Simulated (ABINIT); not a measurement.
**Run report: Al$_{3}$Cu, positron calculation (part 2 of 2)**

The same run, continued: Al$_{3}$Cu (P4/mmm, 4 atoms in the cell); Kohn-Sham DFT of a periodic cell, LDA, JTH PAW LDA v2.0, no spin polarisation (ABINIT 10.8.3); cutoff 598.65 eV, 7×7×3 k-mesh, cold smearing of 0.2 eV. The structure derives from a Materials Project entry.

Geometry of the input (Å; fractional positions):
```
2.7784  0.0000  0.0000
0.0000  2.7784  0.0000
0.0000  0.0000  7.5134
Cu 0.0000  0.0000  0.0000
Al 0.5000  0.5000  0.7739
Al 0.5000  0.5000  0.2261
Al 0.0000  0.0000  0.5000
```

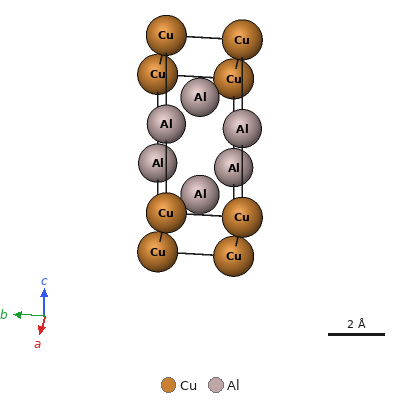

Figure 1. The input geometry (spheres-only view of the cell of the calculation, seen at an oblique angle). An atom can appear more than once, as a periodic image.

### What the program printed, continued
```
 Mean square residual over all n,k,spin=   37.502E-08; max=  75.153E-06
 reduced coordinates (array xred) for    4 atoms
       0.000000000000      0.000000000000      0.000000000000
       0.500000000000      0.500000000000      0.773884490000
       0.500000000000      0.500000000000      0.226115510000
       0.000000000000      0.000000000000      0.500000000000
 rms dE/dt=  8.5392E-03; max dE/dt=  2.0917E-02; dE/dt below (all hartree)
    1       0.000000000000      0.000000000000      0.000000000000
    2      -0.000000000000     -0.000000000000     -0.020916654399
    3       0.000000000000      0.000000000000      0.020916654399
    4       0.000000000000      0.000000000000      0.000000000000

 cartesian coordinates (angstrom) at end:
    1      0.00000000000000     0.00000000000000     0.00000000000000
    2      1.38920271374716     1.38920271374716     5.81450636215546
    3      1.38920271374716     1.38920271374716     1.69889704273183
    4      0.00000000000000     0.00000000000000     3.75670170244365

 cartesian forces (hartree/bohr) at end:
    1     -0.00000000000000    -0.00000000000000    -0.00000000000000
    2      0.00000000000000     0.00000000000000     0.00147318282174
    3     -0.00000000000000    -0.00000000000000    -0.00147318282174
    4     -0.00000000000000    -0.00000000000000    -0.00000000000000
 frms,max,avg= 6.0142437E-04 1.4731828E-03   0.000E+00  0.000E+00  0.000E+00 h/b

 cartesian forces (eV/Angstrom) at end:
    1     -0.00000000000000    -0.00000000000000    -0.00000000000000
    2      0.00000000000000     0.00000000000000     0.07575410651571
    3     -0.00000000000000    -0.00000000000000    -0.07575410651571
    4     -0.00000000000000    -0.00000000000000    -0.00000000000000
 frms,max,avg= 3.0926484E-02 7.5754107E-02   0.000E+00  0.000E+00  0.000E+00 e/A
 length scales=  5.250425324700  5.250425324700 14.198274708700 bohr
              =  2.778405427494  2.778405427494  7.513403404887 angstroms
 Fermi (or HOMO) energy (hartree) =   0.33336   Average Vxc (hartree)=  -0.38846
 Eigenvalues (hartree) for nkpt=  20  k points:
 kpt#   1, nband= 18, wtk=  0.00680, kpt=  0.0000  0.0000  0.0000 (reduced coord)
  -3.81079   -2.26190   -2.25908   -2.25908   -0.07549    0.01367    0.02697    0.16952
   0.17395    0.20211    0.20211    0.21671    0.27571    0.36399    0.57225    0.57769
   0.57769    0.62998
      occupation numbers for kpt#   1
   2.00000    2.00000    2.00000    2.00000    2.00000    2.00000    2.00000    2.00000
   2.00000    2.00000    2.00000    2.00000    2.00000    0.00000    0.00000    0.00000
   0.00000    0.00000
 prteigrs : prtvol=0 or 1, do not print more k-points.

--- !EnergyTerms
iteration_state     : {dtset: 1, }
comment             : Components of total free energy in Hartree
kinetic             :  1.36150242718551E+01
hartree             :  1.00872484719006E+02
xc                  : -6.06321179342083E+00
Ewald energy        : -6.38391540829487E+01
psp_core            :  1.61290923106017E+00
local_psp           : -2.20810466709792E+02
PAW spherical_terms : -2.98987493709030E+01
internal            : -2.04511163735144E+02
'-kT*entropy'       :  1.06479346508150E-04
total_energy        : -2.04511057255797E+02
total_energy_eV     : -5.56502937056144E+03
...

--- !EnergyTermsDC
iteration_state     : {dtset: 1, }
comment             : '"Double-counting" decomposition of free energy'
band_energy         : -1.75864167605168E+01
Ewald energy        : -6.38391540829487E+01
psp_core            :  1.61290923106017E+00
xc_dc               : -9.99526743360078E+01
PAW spherical_terms : -2.47458259981324E+01
internal            : -2.04511161946546E+02
'-kT*entropy'       :  1.06479346508150E-04
total_energy_dc     : -2.04511055467199E+02
total_energy_dc_eV  : -5.56502932189120E+03
...

--- !EnergyTermsWithPAWCore
iteration_state     : {dtset: 1, }
comment             : 'Components of total free energy, including PAW core contributions'
Total energy        : -2.37821205100787E+03
Total energy DC     : -2.37821204921927E+03
Total energy (eV)   : -6.47144466948217E+04
Total energy DC (eV): -6.47144466461515E+04
...

 Cartesian components of stress tensor (hartree/bohr^3)
  sigma(1 1)=  5.73095079E-05  sigma(3 2)=  0.00000000E+00
  sigma(2 2)=  5.73095079E-05  sigma(3 1)=  0.00000000E+00
  sigma(3 3)=  1.63249068E-04  sigma(2 1)=  0.00000000E+00

-Cartesian components of stress tensor (GPa)         [Pressure= -2.7251E+00 GPa]
- sigma(1 1)=  1.68610393E+00  sigma(3 2)=  0.00000000E+00
- sigma(2 2)=  1.68610393E+00  sigma(3 1)=  0.00000000E+00
- sigma(3 3)=  4.80295341E+00  sigma(2 1)=  0.00000000E+00

================================================================================
== DATASET  2 ==================================================================

--- !DatasetInfo
iteration_state: {dtset: 2, }
dimensions: {natom: 4, nkpt: 1, mband: 1, nsppol: 1, nspinor: 1, nspden: 1, mpw: 967, }
cutoff_energies: {ecut:  22.0, pawecutdg:  44.0, }
electrons: {nelect:   1.00000000E+00, charge:   0.00000000E+00, occopt:   2.00000000E+00, tsmear:   1.00000000E-02, }
meta: {optdriver: 0, ionmov: 0, optcell: 0, iscf: 17, paral_kgb: 0, }
...

 mkfilename : getden/=0, take file _DEN from output of DATASET   1.

 Exchange-correlation functional for the present dataset will be:
  LDA: Perdew-Wang 92 LSD fit to Ceperley-Alder data - ixc=7
  J.P.Perdew and Y.Wang, PRB 45, 13244 (1992)

 Real(R)+Recip(G) space primitive vectors, cartesian coordinates (Bohr,Bohr^-1):
 R(1)=  5.2504253  0.0000000  0.0000000  G(1)=  0.1904608  0.0000000  0.0000000
 R(2)=  0.0000000  5.2504253  0.0000000  G(2)=  0.0000000  0.1904608  0.0000000
 R(3)=  0.0000000  0.0000000 14.1982747  G(3)=  0.0000000  0.0000000  0.0704311
 Unit cell volume ucvol=  3.9140336E+02 bohr^3
 Angles (23,13,12)=  9.00000000E+01  9.00000000E+01  9.00000000E+01 degrees

 Coarse grid specifications (used for wave-functions):

 getcut: wavevector=  0.0000  0.0000  0.0000  ngfft=  24  24  60
         ecut(hartree)=     22.000   => boxcut(ratio)=   2.00142

 Fine grid specifications (used for densities):

 getcut: wavevector=  0.0000  0.0000  0.0000  ngfft=  32  32  90
         ecut(hartree)=     44.000   => boxcut(ratio)=   2.04110

--- Pseudopotential description ------------------------------------------------
- pspini: atom type   1  psp file is ./Cu.LDA_PW-JTH.xml
 Pseudopotential format is: paw10
 basis_size (lnmax)=  6 (lmn_size= 18), orbitals=   0   0   1   1   2   2
 Spheres core radius: rc_sph= 2.00090475
 Shapefunction is SIN type: shapef(r)=[sin(pi*r/rshp)/(pi*r/rshp)]**2
 Radius for shape functions =  1.80603571
 Compensation charge density is not taken into account in XC energy/potential

- pspini: atom type   2  psp file is ./Al.LDA_PW-JTH.xml
 Pseudopotential format is: paw10
 basis_size (lnmax)=  4 (lmn_size=  8), orbitals=   0   0   1   1
 Spheres core radius: rc_sph= 1.90363307
 Shapefunction is SIN type: shapef(r)=[sin(pi*r/rshp)/(pi*r/rshp)]**2
 Radius for shape functions =  1.60786206
 Compensation charge density is not taken into account in XC energy/potential

--------------------------------------------------------------------------------

================================================================================

--- !BeginCycle
iteration_state: {dtset: 2, }
solver: {iscf: 17, nstep: 80, nline: 10, wfoptalg: 10, }
tolerances: {toldfe: 1.00E-07, }
...

     iter   Etot(hartree)      deltaE(h)  residm     nres2
 ETOT  1  -204.63986000051    -2.046E+02 2.143E+00 4.656E-01
 ETOT  2  -204.89354622017    -2.537E-01 4.041E+00 3.102E-01
 ETOT  3  -204.90577286131    -1.223E-02 4.874E-03 8.110E-02
 ETOT  4  -204.90604119280    -2.683E-04 5.153E-05 2.043E-02
 ETOT  5  -204.90604302341    -1.831E-06 3.896E-06 6.856E-03
 ETOT  6  -204.90604364947    -6.261E-07 4.559E-09 3.518E-03
 ETOT  7  -204.90604366449    -1.501E-08 1.539E-10 9.222E-04
 ETOT  8  -204.90604345482     2.097E-07 3.798E-12 2.218E-04
 ETOT  9  -204.90604366793    -2.131E-07 7.915E-14 2.156E-06
 ETOT 10  -204.90604364851     1.942E-08 7.716E-16 3.259E-07
 ETOT 11  -204.90604365510    -6.597E-09 3.658E-16 4.253E-09

 At SCF step   11, etot is converged :
  for the second time, diff in etot=  6.597E-09 < toldfe=  1.000E-07

--- !ResultsGS
iteration_state: {dtset: 2, }
comment   : Summary of ground state results
lattice_vectors:
- [  5.2504253,   0.0000000,   0.0000000, ]
- [  0.0000000,   5.2504253,   0.0000000, ]
- [  0.0000000,   0.0000000,  14.1982747, ]
lattice_lengths: [   5.25043,    5.25043,   14.19827, ]
lattice_angles: [ 90.000,  90.000,  90.000, ] # degrees, (23, 13, 12)
lattice_volume:   3.9140336E+02
convergence: {deltae: -6.597E-09, res2:  4.253E-09, residm:  3.658E-16, diffor:  0.000E+00, }
etotal    :  -2.04906044E+02
entropy   :   0.00000000E+00
fermie    :  -3.94990611E-01
cartesian_stress_tensor: null
pressure_GPa: null
xred      :
- [  0.0000E+00,   0.0000E+00,   0.0000E+00, Cu]
- [  5.0000E-01,   5.0000E-01,   7.7388E-01, Al]
- [  5.0000E-01,   5.0000E-01,   2.2612E-01, Al]
- [  0.0000E+00,   0.0000E+00,   5.0000E-01, Al]
cartesian_forces: null
force_length_stats: {min: null, max: null, mean: null, }
...

 Integrated electronic density in atomic spheres:
 ------------------------------------------------
 Atom  Sphere_radius  Integrated_density
    1        2.00090          0.07803955
    2        1.90363          0.01385641
    3        1.90363          0.01385641
    4        1.90363          0.01194226

--------------------------------------------------------------------------------
 Results for electron-positron annihilation:

 # Zero-positron density limit of Arponen and Pajanne fitted by Sterne & Kaiser
   + GGA corrections
   Ref.: P.A. Sterne and J.H. Kaiser, Phys. Rev. B 43, 13892 (1991)
         B. Barbiellini, M.J. Puska, T. Torsti and R.M. Nieminen, Phys. Rev. B 51, 7341 (1995)
 # Enhancement factor of Sterne & Kaiser
   Ref.: P.A. Sterne and J.H. Kaiser, Phys. Rev. B 43, 13892 (1991)

 Positron lifetime                         (ps)   =  1.39480565E+02
 Positron lifetime with IPM for core elec. (ps)   =  1.40797465E+02
 Annihilation rate                         (ns-1) =  7.16945760E+00
 Annihilation rate with IPM for core elec. (ns-1) =  7.10240061E+00

 Annihilation rate core/valence decomposition:
   Core    contribution to ann.rate          (ns-1) =  5.12600394E-01
   Valence contribution to ann.rate          (ns-1) =  6.65685721E+00
   Core    contribution to ann.rate with IPM (ns-1) =  4.15968556E-01
   Valence contribution to ann.rate with IPM (ns-1) =  6.68643206E+00

 Annihilation rate PAW decomposition:
   Plane-wave contribution to ann.rate          (ns-1) =  6.57274103E+00
   Plane-wave valence contribution to ann.rate  (ns-1) =  6.50353679E+00
   On-site core contribution to ann.rate        (ns-1) =  4.43396157E-01
   On-site valence contribution to ann.rate     (ns-1) =  1.53320421E-01
   Plane-wave contribution to ann.rate with IPM (ns-1) =  6.55331528E+00
   Plane-wave core contrb. to ann.rate with IPM (ns-1) =  2.07699328E-02

      (*) IPM=Independent particle Model

================================================================================

 ----iterations are completed or convergence reached----

 Mean square residual over all n,k,spin=   36.577E-17; max=  36.577E-17
 reduced coordinates (array xred) for    4 atoms
       0.000000000000      0.000000000000      0.000000000000
       0.500000000000      0.500000000000      0.773884490000
       0.500000000000      0.500000000000      0.226115510000
       0.000000000000      0.000000000000      0.500000000000
 rms dE/dt=  0.0000E+00; max dE/dt=  0.0000E+00; dE/dt below (all hartree)
    1       0.000000000000      0.000000000000      0.000000000000
    2       0.000000000000      0.000000000000      0.000000000000
    3       0.000000000000      0.000000000000      0.000000000000
    4       0.000000000000      0.000000000000      0.000000000000

 cartesian coordinates (angstrom) at end:
    1      0.00000000000000     0.00000000000000     0.00000000000000
    2      1.38920271374716     1.38920271374716     5.81450636215546
    3      1.38920271374716     1.38920271374716     1.69889704273183
    4      0.00000000000000     0.00000000000000     3.75670170244365
 length scales=  5.250425324700  5.250425324700 14.198274708700 bohr
              =  2.778405427494  2.778405427494  7.513403404887 angstroms
 Fermi (or HOMO) energy (hartree) =  -0.39499   Average Vxc (hartree)=  -0.32631
 Eigenvalues (hartree) for nkpt=   1  k points:
 kpt#   1, nband=  1, wtk=  1.00000, kpt=  0.0000  0.0000  0.0000 (reduced coord)
  -0.39499

--- !EnergyTerms
iteration_state     : {dtset: 2, }
comment             : Components of total free energy in Hartree
kinetic             :  1.58601235261727E-01
local_psp           :  5.14033394427549E-01
PAW spherical_terms :  3.55241826323884E-02
positronic          :  7.08158812321670E-01
electronic          : -2.04511055467199E+02
electron_positron_interaction: -1.10317904064198E+00
total_energy        : -2.04906075695519E+02
total_energy_eV     : -5.57577836989900E+03
...

--- !EnergyTermsDC
iteration_state     : {dtset: 2, }
comment             : '"Double-counting" decomposition of free energy'
band_energy         : -3.94990610774839E-01
PAW spherical_terms :  0.00000000000000E+00
electron_positron_dc:  1.10318146351087E+00
positronic          :  7.08190852736038E-01
electronic          : -2.04511055467199E+02
electron_positron_interaction: -1.10317904064198E+00
total_energy_dc     : -2.04906043655105E+02
total_energy_dc_eV  : -5.57577749803491E+03
...

== END DATASET(S) ==============================================================
================================================================================

 -outvars: echo values of variables after computation  --------
            acell      5.2504253247E+00  5.2504253247E+00  1.4198274709E+01 Bohr
           etotal1    -2.0451105547E+02
           etotal2    -2.0490604366E+02
            fcart1    -0.0000000000E+00 -0.0000000000E+00 -0.0000000000E+00
                       3.0049409579E-31  3.0049409579E-31  1.4731828217E-03
                      -3.0049409579E-31 -3.0049409579E-31 -1.4731828217E-03
                      -0.0000000000E+00 -0.0000000000E+00 -0.0000000000E+00
            fcart2     9.9999999999E+99  9.9999999999E+99  9.9999999999E+99
                       9.9999999999E+99  9.9999999999E+99  9.9999999999E+99
                       9.9999999999E+99  9.9999999999E+99  9.9999999999E+99
                       9.9999999999E+99  9.9999999999E+99  9.9999999999E+99
           strten1     5.7309507874E-05  5.7309507874E-05  1.6324906819E-04
                       0.0000000000E+00  0.0000000000E+00  0.0000000000E+00
           strten2     9.9999999999E+99  9.9999999999E+99  9.9999999999E+99
                       9.9999999999E+99  9.9999999999E+99  9.9999999999E+99
           xangst      0.0000000000E+00  0.0000000000E+00  0.0000000000E+00
                       1.3892027137E+00  1.3892027137E+00  5.8145063622E+00
                       1.3892027137E+00  1.3892027137E+00  1.6988970427E+00
                       0.0000000000E+00  0.0000000000E+00  3.7567017024E+00
             xred      0.0000000000E+00  0.0000000000E+00  0.0000000000E+00
                       5.0000000000E-01  5.0000000000E-01  7.7388449000E-01
                       5.0000000000E-01  5.0000000000E-01  2.2611551000E-01
                       0.0000000000E+00  0.0000000000E+00  5.0000000000E-01
 Calculation completed.
```

### Results in brief

- outcome: converged
- space group (tolerance 0.01 Å): P4/mmm (123)
- electrons treated: 28
- free energy: −5565.0293 eV
- positron lifetime (one of the program's estimates): 139.5 ps
- Fermi energy: 9.071 eV
- gap on the k-point mesh: none (metallic)
- pressure: −2.73 GPa
- largest force (length of the vector): 0.076 eV/Å
- hardware: 1 thread of Arm Neoverse V2, 24 GiB of memory available, shared host
- wall time: 33 s
- peak memory: 0.09 GiB

### Notes

Points of doubt noted for this run: cutoff too low for stress; PAW basis incomplete for positron.
